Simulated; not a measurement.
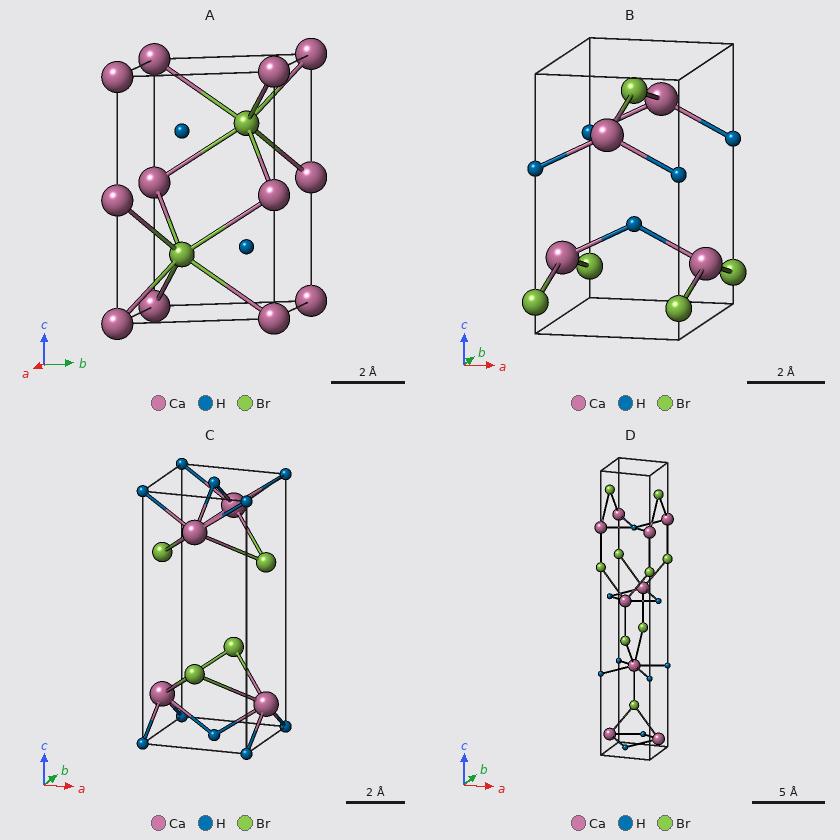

Four structures of CaHBr, each relaxed to rest (conventional cells in solid outline, small ones repeated, each panel with its own scale). Method: DFT PBE, scalar-relativistic, plane waves, PAW, without spin polarisation.

### What are the structures shown?

A: ZrBeSi type, P6_3/mmc; B: 6 atoms a cell on a primitive orthorhombic lattice, Pmmn; C: PbFCl type, P4/nmm; D: 12 atoms a cell on a body-centred tetragonal lattice, I4_1md.

### Which of these is lowest in energy, and how far above it do the others lie?

C, then B (+180 meV/atom), D (+311 meV/atom) and A (+776 meV/atom), energies at zero smearing.

### Collect the results in a table.

| panel | structure | E − E(lowest) (meV/atom) | volume (Å³/atom) | gap (eV) |
| --- | --- | --- | --- | --- |
| C | P4/nmm | 0 | 22.2 | 4.22 |
| B | Pmmn | 180 | 25.8 | 3.86 |
| D | I4_1md | 311 | 22.3 | 2.48 |
| A | P6_3/mmc | 776 | 20.0 | 0.46 |

Some of these may be structure types tried for this composition rather than known phases, and the most stable form need not be among them. Gaps are taken on the k-mesh, the band path or extra points of each run.

Time and hardware: 4 timed runs behind this (PBE cell relaxation; inputs of 6 atoms) needed 33 to 94 s of wall time each, on one thread of Arm Neoverse V1. Launch command: `dft run input.yaml --threads 1 --pin off --max-ram 2560MiB --backend cpu --events-out ev --progress --plain --runs-dir out`. The hosts were shared with other jobs. The program was a development build.
